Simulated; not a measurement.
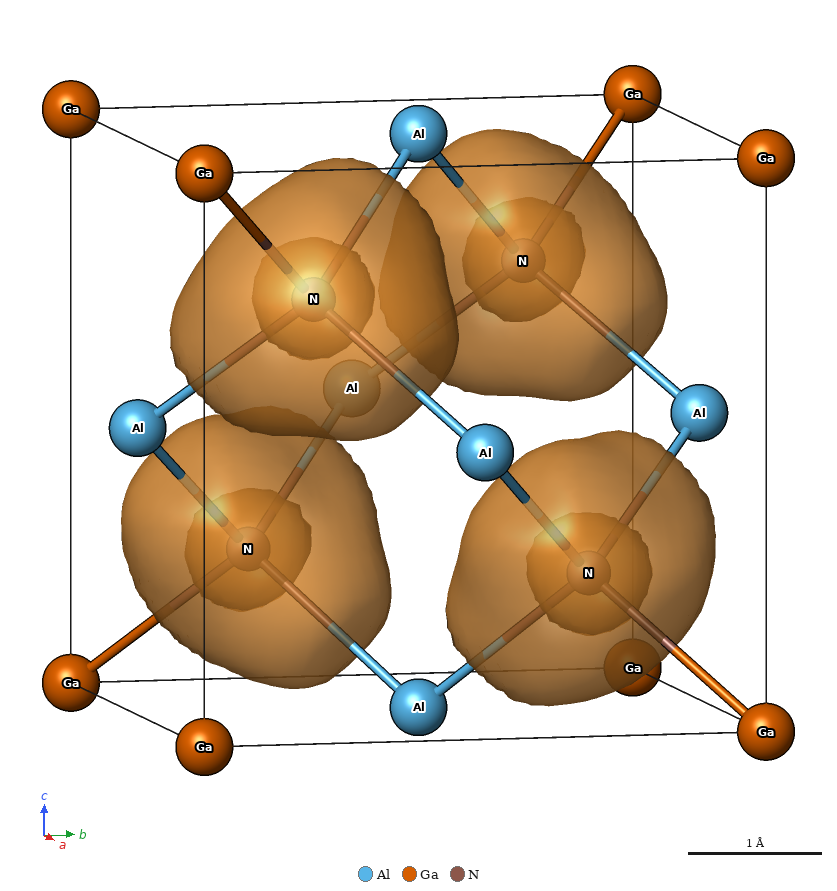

*Al₃GaN₄. Isosurface of the electron localisation function at 0.7 (orange), seen slightly off an axis. Core shells and regions of very low density are left out. Sticks mark near contacts.*

Space group P-43m; a cell that goes back to a database of computed crystals (as listed there, or changed since), not necessarily the ambient phase.

Level of theory: DFT LDA, scalar-relativistic, plane waves, PAW.

Question: What do the ELF domains correspond to?

Answer: At this value the surface marks out four regions on N in which the atom's valence shell and bonds are merged, counted in one cell of 8 atoms. Any copies at cell faces, edges or corners count once. Profiles from the grid: Al–N (1.88 Å): the ELF peaks at about 0.90 between the atoms (a shared but strongly polarised pair). Ga–N (1.93 Å): the ELF peaks at about 0.80 in the valence shell of N, 0.7 Å from its nucleus, and is about 0.45 at the midpoint.

Question: Does the calculation make it a metal, or give it a gap?

Answer: It is gapped, with a Kohn–Sham gap of 3.4 eV on the k-point mesh, an upper bound to the gap of this method.

Run time: a run of the LDA cell relaxation behind this (8 atoms in its input) took 20 s (wall time) on 2 threads of virtual AMD Turin (Zen 5), with a peak memory of 0.38 GiB. Launch command: `dft run input.yaml --threads 2 --pin off --max-ram 6144MiB --backend cpu --events-out ev --progress --plain --runs-dir out`. The host was shared, and the program was a development build.
